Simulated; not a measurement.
# Calculations on ZrOs

### Relaxation

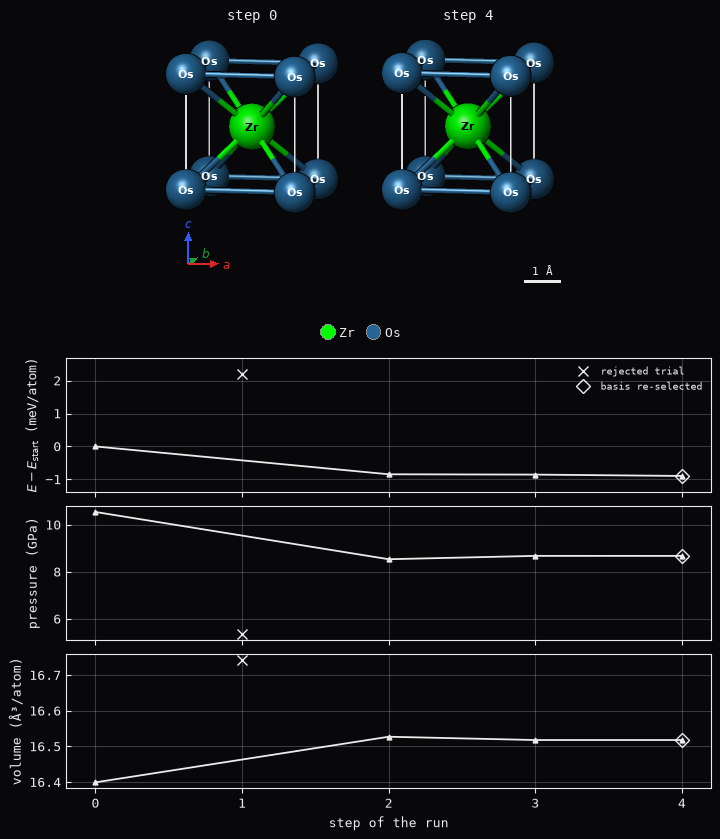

First and last geometry of a relaxation of solid ZrOs (set up in P4/mmm), with the history of the run. A ball-and-stick model of the cell of the calculation, seen slightly off an axis.

Case: biaxial strain in the a-b plane of -3.0 %; c and atoms relaxed.

All numbers below come from DFT PBEsol, scalar-relativistic, plane waves, PAW.

Input file:
```yaml
crystal:
  lattice:
    - [3.1498740187, 0.0, 0.0]
    - [0.0, 3.1498740187, 0.0]
    - [0.0, 0.0, 3.3057440732]
  atoms:
    - { symbol: Zr, position: [0.5, 0.5, 0.5] }
    - { symbol: Os, position: [0.0, 0.0, 0.0] }
basis:
  ecutwfc: 420
kpoints:
  mp_grid: { grid: [16, 16, 16] }
hamiltonian:
  xc: pbesol
scf:
  occupations: { method: gaussian, width: 0.1 }
output:
  forces: true
  stress: true
  eigenvalues: true
relax:
  adjacent_minimum: "off"
  f_tol: 0.008
  max_steps: 40
  cell: { stress_tol: 0.015, fix: [a, b, gamma] }
```

Run as
```bash
dft run input.yaml --threads 1 --pin off --max-ram 2560MiB --backend cpu --events-out ev --progress --plain --runs-dir out
```

**Read the history and describe the run.**

It converged. The atoms keep their places relative to the cell (all moves are under 0.005 Å). The volume changes by +0.7 %, with a = b unchanged at 3.150 Å, c 3.306 → 3.330 Å (+0.7 %). Near-neighbour distances that change, for instance: Zr1–Zr1 3.306 → 3.330 Å, Zr1–Os2 2.774 → 2.781 Å. The space group stays P4/mmm (No. 123). The energy falls by 0.9 meV per atom in 2 accepted moves (4 points after the start). All forces vanish by symmetry, so only the cell relaxes. The pressure goes from 10.54 to 8.68 GPa. The line search rejected the trial step at point 1 of the run, counted from 0. The SCF was repeated once at an unchanged geometry on a basis and grid sized afresh for the cell, which shifted the energy by less than 0.05 meV per atom at most.

```
step  E − E(0), meV/atom  pressure, GPa  volume, Å³/atom                      note
   0                0.00          10.54           16.399                          
   1                2.20           5.35           16.742                  rejected
   2               -0.85           8.53           16.527                          
   3               -0.85           8.68           16.518                          
   4               -0.90           8.68           16.518  same geometry, new basis
```

### Relaxation

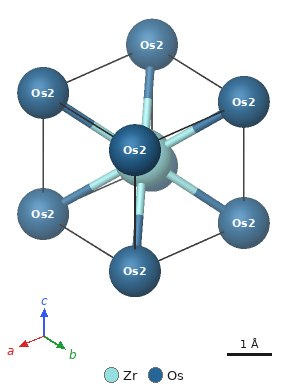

This is the input geometry for a relaxation of crystalline ZrOs (set up in Pm-3m). Style: ball-and-stick. Shown: the cell of the calculation, from a free direction.

Level of theory: DFT PBEsol, scalar-relativistic, plane waves, PAW.

Input file:
```yaml
crystal:
  lattice:
    - [3.263, 0.0, 0.0]
    - [0.0, 3.263, 0.0]
    - [0.0, 0.0, 3.263]
  atoms:
    - { symbol: Zr, position: [0.5, 0.5, 0.5] }
    - { symbol: Os, position: [0.0, 0.0, 0.0] }
basis:
  ecutwfc: 420
kpoints:
  mp_grid: { grid: [14, 14, 14] }
hamiltonian:
  xc: pbesol
scf:
  occupations: { method: gaussian, width: 0.1 }
output:
  forces: true
  stress: true
  eigenvalues: true
relax:
  adjacent_minimum: "off"
  f_tol: 0.005
  max_steps: 80
  cell: { stress_tol: 0.05 }
```

Command:
```bash
dft run input.yaml --threads 1 --pin off --max-ram 2560MiB --backend cpu --events-out ev --progress --plain --runs-dir out
```

### Where does the relaxation end?

The energy falls by 2.5 meV per atom in 2 accepted moves (4 points after the start). All forces vanish by symmetry, so only the cell relaxes. The pressure goes from −3.20 to 0.00 GPa. The line search rejected the trial step at point 1 of the run, counted from 0. At 1 point the geometry stayed and the basis and grid were re-selected for the new cell (energy shift of 0.1 meV per atom at most each time). No atom moves by more than 0.005 Å relative to the cell. Cell: a = b = c 3.263 → 3.247 Å (−0.5 %). Volume −1.4 %. Near-neighbour distances that change, for instance: Zr1–Zr1 3.263 → 3.247 Å, Zr1–Os2 2.826 → 2.812 Å. Cost: 19 s on 1 thread of Arm Neoverse V2, with other jobs on the host, peak memory 0.37 GiB.

### Series

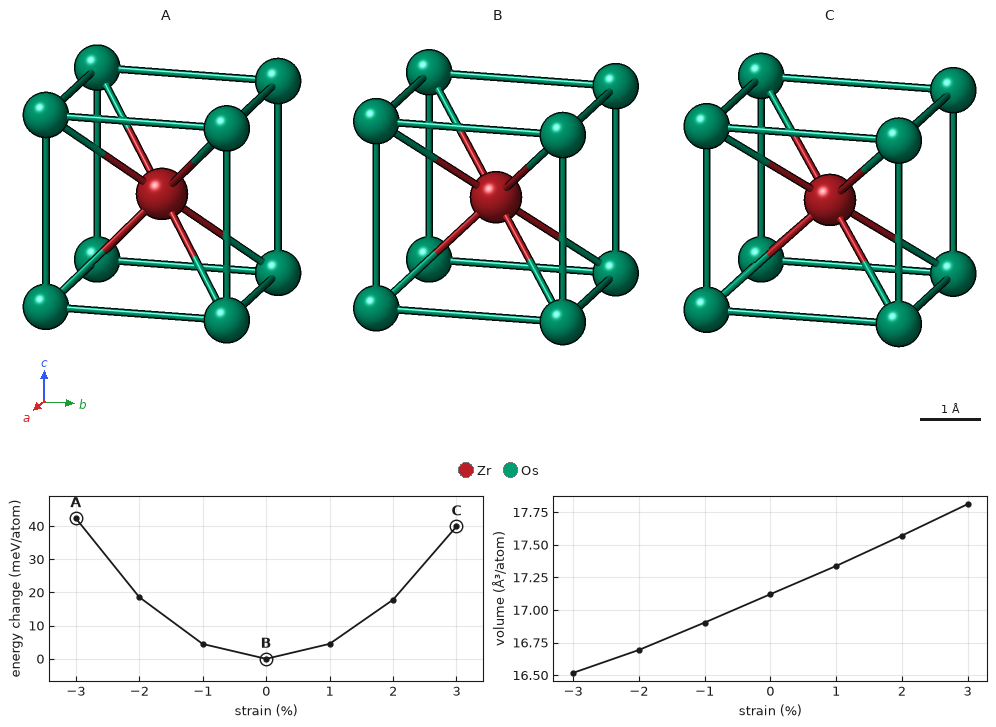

Members of a series of calculations on solid ZrOs (set up in Pm-3m), marked on the first curve. A ball-and-stick model of the cell of the calculation, seen slightly off an axis.

These are results of DFT PBEsol, scalar-relativistic, plane waves, PAW, not measurements. Set-up: plane-wave cutoff 420 eV; k-point mesh 16 × 16 × 16; occupations gaussian; smearing width 0.1 eV; no spin polarisation.

Q: Which kind of strain is it, and how does the structure respond?

A: Biaxial strain in the a–b plane, c and atoms relaxed. A (strain −3.0 %): energy change 42.4 meV/atom, volume 16.52 Å³ per atom. B (strain 0.0 %): energy change 0.0 meV/atom, volume 17.12 Å³ per atom. C (strain 3.0 %): energy change 39.9 meV/atom, volume 17.81 Å³ per atom. The rest compares A with C. Cell: a = b 3.150 → 3.345 Å (+6.2 %), c 3.330 → 3.184 Å (−4.4 %). Volume +7.8 %. Some distances before and after: Zr–Zr 3.150 → 3.345 Å, Os–Os 3.150 → 3.345 Å, Zr–Zr 3.330 → 3.184 Å.
